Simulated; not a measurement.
# LaSe (Fm-3m) in the unnamed code: a series of runs

One crystal, LaSe, is run at these levels: HSE06, HSE03, HSEsol; tasks: band structure.

Program: the unnamed code. These are calculated values, not measurements. Logs are shortened: lines on timing, memory, paths and dates and some standing lists are left out, and cuts for length are marked.

## 1. Starting point

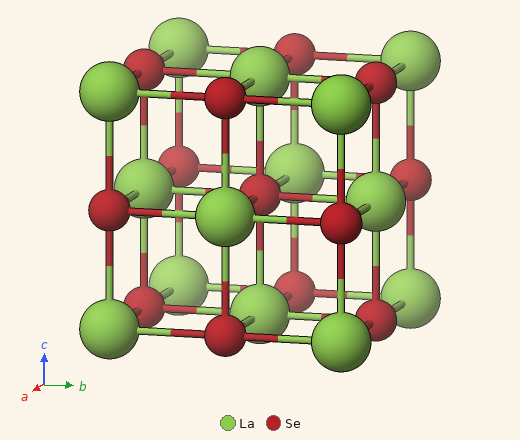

The structure, seen slightly off an axis (lanthanum green, selenium red).

## 2. Band structure, HSE06

input

```
crystal:
  lattice:
    - [0.0, 3.03, 3.03]
    - [3.03, 0.0, 3.03]
    - [3.03, 3.03, 0.0]
  atoms:
    - { symbol: La, position: [0.0, 0.0, 0.0] }
    - { symbol: Se, position: [0.5, 0.5, 0.5] }
hamiltonian:
  xc: hse06
  pseudopotentials: { kind: paw }
kpoints:
  mp_grid: { grid: [4, 4, 4] }
  band_path:
    path:
      - [[0.0, 0.0, 0.0], [0.5, 0.0, 0.5], [0.5, 0.25, 0.75], [0.375, 0.375, 0.75], [0.0, 0.0, 0.0], [0.5, 0.5, 0.5], [0.625, 0.25, 0.625], [0.5, 0.25, 0.75], [0.5, 0.5, 0.5], [0.375, 0.375, 0.75]]
      - [[0.625, 0.25, 0.625], [0.5, 0.0, 0.5]]
    npoints: 4
scf:
  occupations: { method: fermi_dirac, width: 0.05 }
  n_extra_bands: 6
output:
  forces: true
  stress: true
  eigenvalues: true
  fatbands: false
```

Potentials or basis: unnamed-code PAW.

Log:

```text
[... 2 lines left out ...]
scf.n_extra_bands = 6 over 14 filled bands (N_el = 27.0): the run solves 20 bands
GPUs: using 1 of 1 available (devices: 1).
Engine: dft, x86_64-unknown-linux-gnu
Pseudopotentials: kind: paw
Pseudopotential: La, paw, valence charge 11, recommended cutoff 420 eV (normal), La.paw
Pseudopotential: Se, paw, valence charge 16, recommended cutoff 420 eV (normal), Se.paw
Functional definition: HSE06
  parameter a = 0.25
  parameter omega = 0.11/bohr
  exchange = pbe_x - a*pbe_x_sr(omega) + a*exact_x_sr(omega)
  correlation = pbe_c
device memory: the entry about to start is reckoned to put 0.7 GiB on a device that reports 74.0 GiB free (of which the cap on the GPU budget leaves the run 18.0 GiB)
GPU FFT provider: cuFFT
GPU libraries: cuBLAS 13.8.2, cuFFT 12.4.0, cuSOLVER 12.3.4
Crystal: 2 atoms, lattice volume = 55.636 Å³
Basis set: ecut = 420 eV, 1067 PW (Γ), exchange–correlation on 60×60×60 points (8 copies of the dense FFT grid, shifted against one another)
Bands: 20, of which v1, the nominal top of the filled ones, is band 14 counted from 1 (13 counted from 0)
Symmetry: 48 space group operations
Space group: Fm-3m (ITA 225), of the structure as read, at distance tolerance 3.8e-5 Å
k-points: 8 of 64
Non-local potential: La, projectors of the file, l = 0: 3, l = 1: 2, l = 2: 2, l = 3: 3
Non-local potential: Se, projectors of the file, l = 0: 2, l = 1: 2, l = 2: 3, l = 3: 1
PAW form: soft (Blöchl's): semilocal exchange-correlation on the pseudo side does not see the compensation charge
PAW frozen core: La, regenerated for the run's functional, and the local potential with it (the file was generated under x = pbe(κ = 0.804, μ = 0.2195149727645171), c = pbe(β = 0.06672455060314922))
PAW frozen core: Se, regenerated for the run's functional, and the local potential with it (the file was generated under x = pbe(κ = 0.804, μ = 0.2195149727645171), c = pbe(β = 0.06672455060314922))
PAW one-centre angular grid: La, 590 points (default); XC on 64 Gauss nodes
PAW one-centre angular grid: Se, 590 points (default); XC on 64 Gauss nodes
Initial density: superposition of atomic densities (neutral atoms: chi_scale 0, normalization atom), corrected by the library's trained network
Initial wavefunctions: pseudopotential atomic-orbital guess
GPU buffer pool allocated for 27000 grid points (all kernels)
GPU transforms: local potential and band sums: pruned to the plane-wave sphere, on 30×30×30
Functional: x = pbe(κ = 0.804, μ = 0.2195149727645171), c = pbe(β = 0.06672455060314922), warm-up for x = pbe(κ = 0.804, μ = 0.2195149727645171) + 0.25 (exact − pbe) at short range (hse, ω = 0.20786987370883472 Å⁻¹), c = pbe(β = 0.06672455060314922); HSE06 as pw.x's `hse` composes it (authors' and Libxc's form: `xc: wpbeh`)
SCF iter   1: F=—  HF=-11723.160861 eV  |F-HF|=—  |Δ(HF+E_count)|=         —  Δρ=1.96e-3  dr2=2.53e-3  ethr=1.77e-3  ⟨swp⟩=5.0  Hψ=659  notcnv=0
preconditioner: auto → none  [insulator: Δε(μ)=0.452 eV  Ē_g=11.770 eV  σ=0.050 eV  W_gap=0.96  n_scr=14 (ndim 8)  ℏωp=19.3 eV  f_vac=0.000  D(μ)=0.61/eV (n_scr^D=0)]
iter 2 solved again at ethr=6.00e-7 eV; its pass at ethr=9.38e-6 eV (dr2=1.62e-4 eV) is discarded
SCF iter   2: F=—  HF=-11723.160529 eV  |F-HF|=—  |Δ(HF+E_count)|=   3.32e-4  Δρ=5.37e-4  dr2=1.65e-4  ethr=6.00e-7  ⟨swp⟩=3.5  Hψ=869  notcnv=0
[... 4 lines left out ...]
SCF 1 converged in 6 iterations: F = -11723.160570 eV  dr2 = 2.56e-8
device memory: the entry about to start is reckoned to put 1.3 GiB on a device that reports 72.9 GiB free (of which the cap on the GPU budget leaves the run 18.0 GiB)
GPU FFT provider: cuFFT
GPU libraries: cuBLAS 13.8.2, cuFFT 12.4.0, cuSOLVER 12.3.4
[... 2 lines left out ...]
GPU buffer pool allocated for 27000 grid points (all kernels)
GPU transforms: local potential and band sums: pruned to the plane-wave sphere, on 30×30×30
Functional: x = pbe(κ = 0.804, μ = 0.2195149727645171) + 0.25 (exact − pbe) at short range (hse, ω = 0.20786987370883472 Å⁻¹), c = pbe(β = 0.06672455060314922); HSE06 as pw.x's `hse` composes it (authors' and Libxc's form: `xc: wpbeh`)
Exchange kernel: α = 0.2500, screened, ω = 0.2079 Å⁻¹, Wigner–Seitz truncation, v(0) = 1034.9802 eV·Å³, q-mesh 4×4×4, nearest image of the exchange supercell L = 17.14 Å, pair-density grid 15×15×15, without the augmentation charges, whose exchange is taken in its separable form by FFT convolution over the k-point mesh (sized by the pseudopotential files, 24×24×24 at the most), smooth part of the exact exchange by density-matrix convolution in up to 1.46 GiB of GPU memory as planned if the GPU has room (build and FFT work areas not counted)
Frozen-core exchange: fock
[... 2 lines left out ...]
eigensolver tolerance schedule calibrated: the retry pair's looser diagonalisation under-reported the residual by θ = 0.70 (0.22/decade); ethr = c·dr2/N_el runs at the constant in force after the calibration composes with the one it found (an armed cap, an earlier calibration), c = 2.1e-2
[... 7 lines left out ...]
SCF 2 stopped early in 7 iterations: F = -11729.402802 eV  dr2 = 5.58e-7
hybrid outer 1: dexx = +1.789e-2 eV, tail = 7.93e-5 eV
GPU FFT provider: cuFFT
GPU libraries: cuBLAS 13.8.2, cuFFT 12.4.0, cuSOLVER 12.3.4
GPU buffer pool allocated for 27000 grid points (all kernels)
GPU transforms: local potential and band sums: pruned to the plane-wave sphere, on 30×30×30
Exchange kernel: α = 0.2500, screened, ω = 0.2079 Å⁻¹, Wigner–Seitz truncation, v(0) = 1034.9802 eV·Å³, q-mesh 4×4×4, nearest image of the exchange supercell L = 17.14 Å, pair-density grid 15×15×15, without the augmentation charges, whose exchange is taken in its separable form by FFT convolution over the k-point mesh (sized by the pseudopotential files, 24×24×24 at the most), smooth part of the exact exchange by density-matrix convolution in up to 1.46 GiB of GPU memory as planned if the GPU has room (build and FFT work areas not counted)
Frozen-core exchange: fock
[... 5 lines left out ...]
SCF 3 converged in 4 iterations: F = -11729.402273 eV  dr2 = 3.83e-9
  Residual-converged pass: ⟨swp⟩=3.2  Hψ=359  notcnv=0  max |occ|·‖R‖ = 2.3e-6 eV (tolerance 2.4e-6 eV)  dr2=3.95e-9  dr2_onsite=2.68e-11  max |Δocc| = 1.2e-13
hybrid outer 2: dexx = +6.810e-7 eV, tail = 1.99e-8 eV, Δε = 3.82e-3 eV (about 1.07e-4 eV left of the loop's levels)
device memory: the entry about to start is reckoned to put 0.4 GiB on a device that reports 69.4 GiB free (of which the cap on the GPU budget leaves the run 18.0 GiB)
NSCF: frozen V_eff on 42 k-points, pencils in batches of 32, up to order 88
hybrid SCF converged: 2 outer / 11 inner (+6 warm-up), last move |dexx| = 6.81e-7 eV, tail = 1.99e-8 eV
Stability not checked: this state was not tested for a lower state beside it, because the functional holds exact exchange (a hybrid, or Hartree-Fock), whose exchange loop this test does not read (fock_operator; see scf.lower_state_search)
Free energy (F): -11729.402273 eV
Frozen-core exchange: fock
Harris-Foulkes:  -11729.402273 eV  (|F-HF|=7.09e-11)
Internal energy: -11729.395751 eV  (E = F + TS)
E sigma→0 (E₀):  -11729.399012 eV
Entropy (-TS):   -0.006522 eV (-3.261 meV/atom)
Fermi energy:    12.138996 eV
--- Per-component energies (eV) ---
  E_band       = -441.854975
  E_kinetic    = 311.881868
  E_local      = -2806.315491  (includes V_loc(G=0)·N_el)
  E_nonlocal   = -503.021462
  E_hartree    = 1355.030879
  E_xc         = -197.946939
  E_vxc        = -199.144282  (∫ρ·V_xc dr)
  E_exx        = -90.285349  (= α·E_x^exact, valence–valence)
  E_paw        = -7288.158613  (= ΣΔE_a)
  E_vpaw       = 225.254639  (= ΣTr[D̂ρ^β])
  E_aug_tail   = -0.000622  (compensation charges beyond the density's cutoff)
  E_ewald      = -2509.338985
  E_core_change = -1.241042  (= ΣΔE_core)
  E_smearing   = -0.006522  (= −TS)
  E_closure    = 0.000004  (closes the sum)
  Σ components = -11729.402273   (vs F -11729.402273, Δ=0.00e0)
--- Forces (eV/Å), atoms counted from 1 ---
  atom   1  La     0.00000000     0.00000000    -0.00000000
  atom   2  Se    -0.00000000     0.00000000    -0.00000000
  max |Σ_I F_I| component: 1.24e-29 eV/Å
--- Stress (GPa, compression-positive) ---
        0.630053       0.000000       0.000000
       -0.000000       0.630053       0.000000
        0.000000      -0.000000       0.630053
  P = ⅓ Tr σ = 0.6301 GPa (6.301 kbar)
--- Band table (eV; the first three rows and the last of 8) ---
  k-point 0: bands = ["-40.4220", "-40.4220", "-40.4153", "-40.4153", "-40.4153", "-23.9655", "-6.3883", "-6.3883", "-6.3883", "-3.5627", "8.7425", "8.7425", "8.7425", "12.5223", "12.5223", "12.5223", "13.5053", "13.5053", "13.7071", "14.9339"]
  k-point 1: bands = ["-40.4219", "-40.4219", "-40.4152", "-40.4152", "-40.4152", "-23.9365", "-7.0239", "-6.4050", "-6.4050", "-2.7344", "6.9499", "7.7132", "7.7132", "12.7585", "13.4648", "13.4648", "15.1347", "15.1347", "15.6347", "15.9372"]
  k-point 2: bands = ["-40.4219", "-40.4219", "-40.4152", "-40.4152", "-40.4152", "-23.9072", "-7.4879", "-6.4210", "-6.4210", "-2.0439", "5.7075", "7.0175", "7.0175", "14.1285", "15.2241", "15.2241", "15.2980", "15.4224", "15.4224", "15.7344"]
  k-point 7: bands = ["-40.4219", "-40.4219", "-40.4152", "-40.4152", "-40.4151", "-23.8880", "-6.8174", "-6.7964", "-6.7964", "-2.8387", "6.9761", "7.7788", "7.7788", "13.0703", "13.0703", "15.4289", "15.5936", "15.6050", "15.6050", "15.8931"]
```

It took 35 s on 1 × NVIDIA H100 80GB HBM3 with 2 threads of AMD EPYC 7R13 (Zen 3), shared host; peak memory 1.8 GiB.

What came out:

```yaml
Free_energy: -11729.4023 eV
Pressure: 0.6 GPa
Band_gap_on_the_k_mesh: none (metal or under the smearing width)
```

Levels at the corners of the path, in eV from the Fermi level:
| point | band 9 | band 10 | band 11 | band 12 | band 13 | band 14 | band 15 | band 16 | band 17 | band 18 |
| --- | --- | --- | --- | --- | --- | --- | --- | --- | --- | --- |
| Γ | -18.53 | -15.70 | -3.40 | -3.40 | -3.40 | 0.38 | 0.38 | 0.38 | 1.37 | 1.37 |
| X | -18.75 | -15.50 | -4.41 | -3.66 | -3.66 | -1.91 | 2.67 | 3.33 | 3.41 | 3.55 |
| W | -18.94 | -14.98 | -5.16 | -4.36 | -4.36 | 0.93 | 0.93 | 3.29 | 3.45 | 3.47 |
| K | -18.68 | -15.01 | -4.98 | -4.43 | -4.41 | -0.31 | 2.68 | 2.98 | 3.33 | 3.47 |
| Γ | -18.53 | -15.70 | -3.40 | -3.40 | -3.40 | 0.38 | 0.38 | 0.38 | 1.37 | 1.37 |
| L | -18.56 | -14.18 | -6.43 | -5.12 | -5.12 | 1.99 | 3.09 | 3.09 | 3.16 | 3.28 |
| U | -18.68 | -15.01 | -4.98 | -4.43 | -4.41 | -0.31 | 2.68 | 2.98 | 3.33 | 3.47 |
| W | -18.94 | -14.98 | -5.16 | -4.36 | -4.36 | 0.93 | 0.93 | 3.29 | 3.45 | 3.47 |
| L | -18.56 | -14.18 | -6.43 | -5.12 | -5.12 | 1.99 | 3.09 | 3.09 | 3.16 | 3.28 |
| K | -18.68 | -15.01 | -4.98 | -4.43 | -4.41 | -0.31 | 2.68 | 2.98 | 3.33 | 3.47 |
| U | -18.68 | -15.01 | -4.98 | -4.43 | -4.41 | -0.31 | 2.68 | 2.98 | 3.33 | 3.47 |
| X | -18.75 | -15.50 | -4.41 | -3.66 | -3.66 | -1.91 | 2.67 | 3.33 | 3.41 | 3.55 |

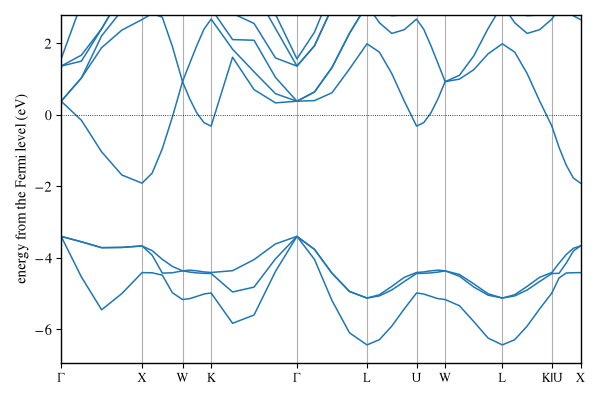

Bands along the path. Deeper bands lie below the picture.

Caveat: the k mesh is coarse (spacing up to 0.45 Å⁻¹), so the values aren't converged, least of all with exact exchange; the magnetic or orbital state may not be the lowest; spin-orbit coupling is left out, which moves the levels of the heavy elements; the PAW data sets come from PBE, with cores solved anew for the run's functional, which leaves a small shift of forces and pressure; the thresholds are loose for stress.

(Part 1 of 2 ends here.)
